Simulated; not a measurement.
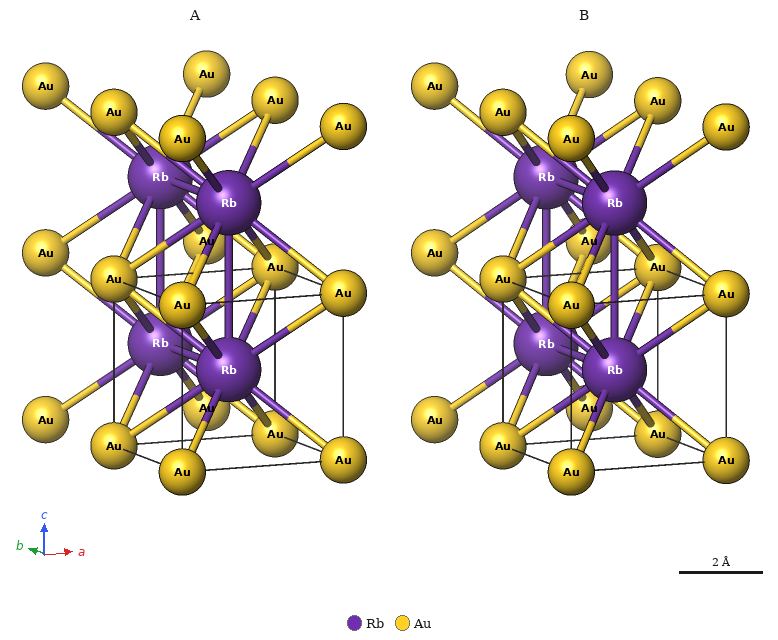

Two geometries of solid RbAu (built on the database structure type) at its r2SCAN-relaxed geometry: one is the relaxed structure, the other was perturbed away from it. Style: ball-and-stick. Shown: the cell of the calculation, repeated 1 × 2 × 2 with one cell outlined, slightly off an axis.

Level of theory: DFT, r2SCAN, plane waves, PAW. Settings: plane-wave cutoff 500 eV; k-point mesh 6 × 6 × 6; occupations fixed; no spin polarisation.

Q: Which one is perturbed?

A: Structure A is the perturbed one. The cell is strained by +4.1 % along a and none across it (volume +4.1 %). The atoms were relaxed with r2SCAN under that strain, and this is a single point on that geometry. Near-neighbour distances before and after: Rb–Rb 4.100 → 4.100 to 4.267 Å, Au–Rb 3.550 → 3.599 Å. The space group (tolerance 0.01 Å) goes from Pm-3m (No. 221) to P4/mmm (No. 123). Energy change: +4.5 meV per atom. The pressure goes from 0.0 to −0.6 GPa. The principal stresses (compression positive) are −1.0 GPa along a and −0.4 GPa across it. All forces vanish by symmetry.

Timing: of two timed runs behind this (r2SCAN single point; inputs of 2 atoms), the shorter took 1.3 s of wall time and the longer 2 s, on 4 threads of Arm Neoverse V2. Launch command: `dft run input.yaml --threads 4 --pin off --max-ram 4608MiB --backend cpu --events-out ev --progress --plain --runs-dir out`. The hosts were shared, and the program was a development build.
